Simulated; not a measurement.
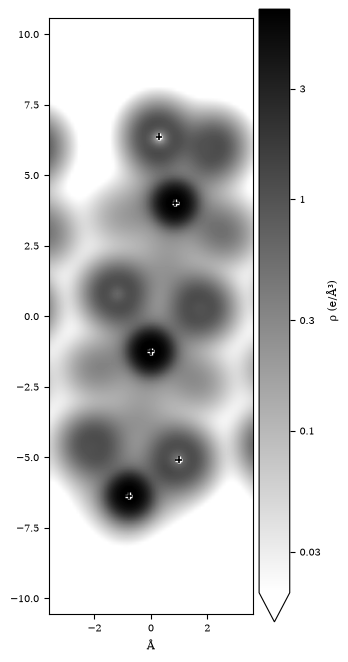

The valence pseudo-density on a plane through atoms (crosses mark nuclei in the plane).

All numbers below come from DFT PBEsol, scalar-relativistic, plane waves, PAW.

Candidates:
A. Si$_{7}$Ge, a = 5.19 Å, b = 5.19 Å, c = 5.19 Å, α = 90.00°, β = 90.00°, γ = 90.00°. Space group P-43m; a structure from a database of computed crystals, not necessarily the ambient phase; changed on purpose from its base cell (strain -0.050 along x and y, -0.050 along z, atoms carried along); computed pressure about 19 GPa in this cell.
B. MoS$_{2}$ (slab), a = 3.14 Å, b = 6.54 Å, c = 27.80 Å, α = 90.00°, β = 90.00°, γ = 103.90°. Computed without spin polarisation.
C. Sr$_{2}$NiWO$_{6}$, a = 5.45 Å, b = 5.45 Å, c = 7.83 Å, α = 90.00°, β = 90.00°, γ = 90.00°. Space group I4/m; changed on purpose from its base cell (volume × 0.97, shape and atoms relaxed); computed pressure about 5 GPa in this cell; spin-polarised.

Q: Which system is this?

A: Candidate B: MoS$_{2}$ on the (100) plane of the calculation cell, a cut from vacuum to vacuum, which holds Mo and S. Mo–S (2.22 Å): ρ at the midpoint is about 0.85 e/Å³. Mo–S (2.41 Å): ρ at the midpoint is about 0.59 e/Å³.

Wall-clock times: PBEsol single point (8 atoms), 4.9 s on 2 threads of Arm Neoverse V2; PBEsol fixed-volume relaxation (10 atoms), 2.2 min on 2 threads of Intel Xeon Platinum 8488C (Sapphire Rapids); PBEsol relaxation (15 atoms), 11 min on 2 threads of Arm Neoverse V2. Each time covers all that its run computed. The hosts were shared, and the program was a development build.
